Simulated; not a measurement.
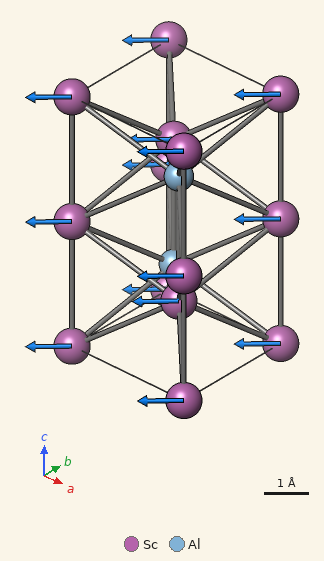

A scan of solid Sc₂Al (P6_3/mmc): the whole Sc sublattice is shifted rigidly, towards the nearest copy of atom 1 (Sc) at 4.851 Å, all else fixed. The picture shows the reference cell. The blue arrows give the direction of positive displacement. Style: ball-and-stick. Shown: the cell of the calculation, from a free direction.

Theory: DFT PBEsol, scalar-relativistic, plane waves, PAW. Set-up: plane-wave cutoff 420 eV; k-point mesh 12 × 12 × 8; occupations gaussian; smearing width 0.15 eV; no spin polarisation. Energies (free energies at the smearing named) are counted from the relaxed crystal.

The input:
```yaml
crystal:
  lattice:
    - [4.8508989717, 0.0, 0.0]
    - [-2.4254494858, 4.2010017407, 0.0]
    - [0.0, 0.0, 6.0854513205]
  atoms:
    - { symbol: Sc, position: [0.0, 0.0, 0.0] }
    - { symbol: Sc, position: [0.0, 0.0, 0.5] }
    - { symbol: Sc, position: [0.3333333333, 0.6666666667, 0.75] }
    - { symbol: Sc, position: [0.6666666667, 0.3333333333, 0.25] }
    - { symbol: Al, position: [0.3333333333, 0.6666666667, 0.25] }
    - { symbol: Al, position: [0.6666666667, 0.3333333333, 0.75] }
basis:
  ecutwfc: 420
kpoints:
  mp_grid: { grid: [12, 12, 8] }
hamiltonian:
  xc: pbesol
scf:
  occupations: { method: gaussian, width: 0.15 }
output:
  forces: true
  stress: true
  eigenvalues: true
  write_density: true
  write_potential: true
  elf: true
  volumetric_format: npy
```

Launched with:
```bash
dft run input.yaml --threads 1 --pin off --max-ram 2560MiB --backend cpu --events-out ev --progress --plain --runs-dir out
```

### What energies does the calculation give (the displacement: −0.100, −0.050, 0.000, 0.025, 0.075 Å)?

| displacement (Å) | energy change (meV/cell) |
| --- | --- |
| −0.100 | 63.6 |
| −0.050 | 15.9 |
| 0.000 | 0.0 |
| 0.025 | 4.0 |
| 0.075 | 35.7 |

The lowest computed point lies at the displacement 0.00 Å (0.0 meV/cell). The end points stand at 63.6 meV/cell (−0.10 Å) and 35.7 meV/cell (0.075 Å). The curvature at zero is about 13 eV/Å² per cell. At the highest point the shortest interatomic distance is 2.71 Å, against 2.80 Å in the reference. The distortion takes the space group from P6_3/mmc to Ama2.

The computed profile:

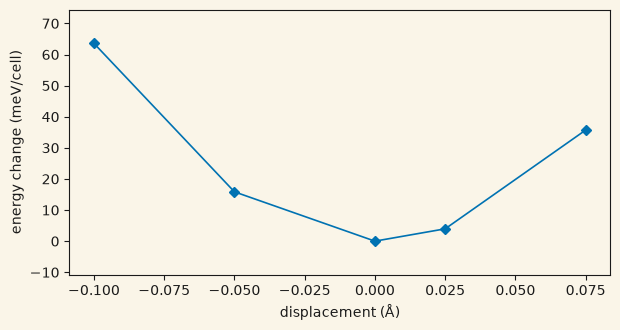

Run times: 5 of the runs behind this (PBEsol single point; inputs of 6 atoms) needed 28 s to 1.7 min of wall time each (median 74 s), on one thread of Arm Neoverse V2. The hosts were shared, and the program was a development build.
